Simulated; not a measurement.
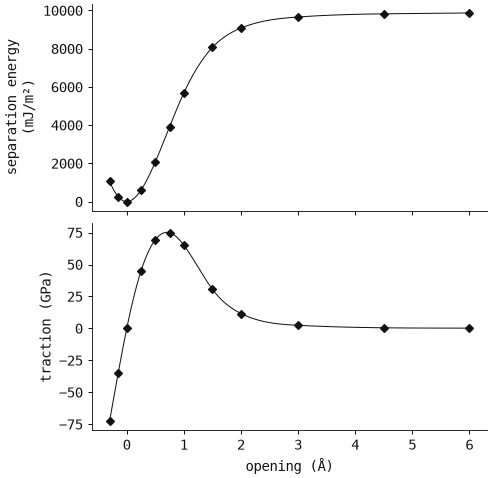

The plot gives the computed separation energy and traction against opening for AlGa₃N₄, space group P-43m (No. 215).

Structure:
```xyz
16
Lattice="0.0000 -4.4653 0.0000 0.0000 0.0000 -4.4653 8.9307 0.0000 0.0000" Properties=species:S:1:pos:R:3 pbc="T T T"
Al    7.2682    0.0000    0.0000
Al    2.8029    0.0000    0.0000
Ga    0.5702   -2.2327    0.0000
Ga    5.0356   -2.2327    0.0000
Ga    0.5702    0.0000   -2.2327
Ga    5.0356    0.0000   -2.2327
Ga    7.2682   -2.2327   -2.2327
Ga    2.8029   -2.2327   -2.2327
N     1.7105   -1.0924   -3.3729
N     6.1758   -1.0924   -3.3729
N     1.7105   -3.3729   -1.0924
N     6.1758   -3.3729   -1.0924
N     8.3607   -1.0924   -1.0924
N     3.8953   -1.0924   -1.0924
N     8.3607   -3.3729   -3.3729
N     3.8953   -3.3729   -3.3729
```

Method: rigid opening of a crystal across a plane by lengthening cell vector c along the normal, one cut a cell, unrelaxed, by plane-wave density functional theory with PAW datasets, free energies less that of the undisturbed cell; scalar-relativistic. Level: r2SCAN, no spin polarisation.

```
          setting                          value
      wave cutoff                         500 eV
           k mesh                          5×5×3
      occupations                       Gaussian
   smearing width                        0.05 eV
          k shift         (0, 0, 0) (mesh steps)
            start                        relaxed
height of the cut  0 (fraction of cell vector c)
```

What work of separation does the curve reach?

The energy levels off at about 9870 mJ/m², the work of separating the two rigid halves, or 4940 mJ/m² for each new face on average.

Is the given structure stable along this path?

Yes: the energy rises on both sides of the starting structure, which is therefore a minimum along this path.

Note: gap closes along the scan on a mesh chosen for the insulator; no spin polarisation, a magnetic state may lie lower; odd k mesh can miss points on the zone edge.

The computed values:

```tsv
opening (Å)	separation energy (mJ/m²)	traction (GPa)
-0.30	1062.4	-72
-0.15	257.0	-35
0.00	0.0	0
0.25	602.7	45
0.50	2073.7	69
0.75	3913.3	75
1.00	5687.3	65
1.50	8068.4	31
2.00	9081.8	12
3.00	9660.9	2
4.50	9825.9	0
6.00	9871.7	0
```

Timing: 12 of the runs behind this (r2SCAN single point; inputs of 16 atoms) took 16 to 55 s of wall time each (median 26 s), on 2 threads of Intel Xeon Platinum 8259CL (Skylake/Cascade Lake). Launch command: `dft run input.yaml --threads 2 --pin off --max-ram 5120MiB --backend cpu --events-out ev --progress --plain --runs-dir out`. The hosts were shared, and the program was a development build.
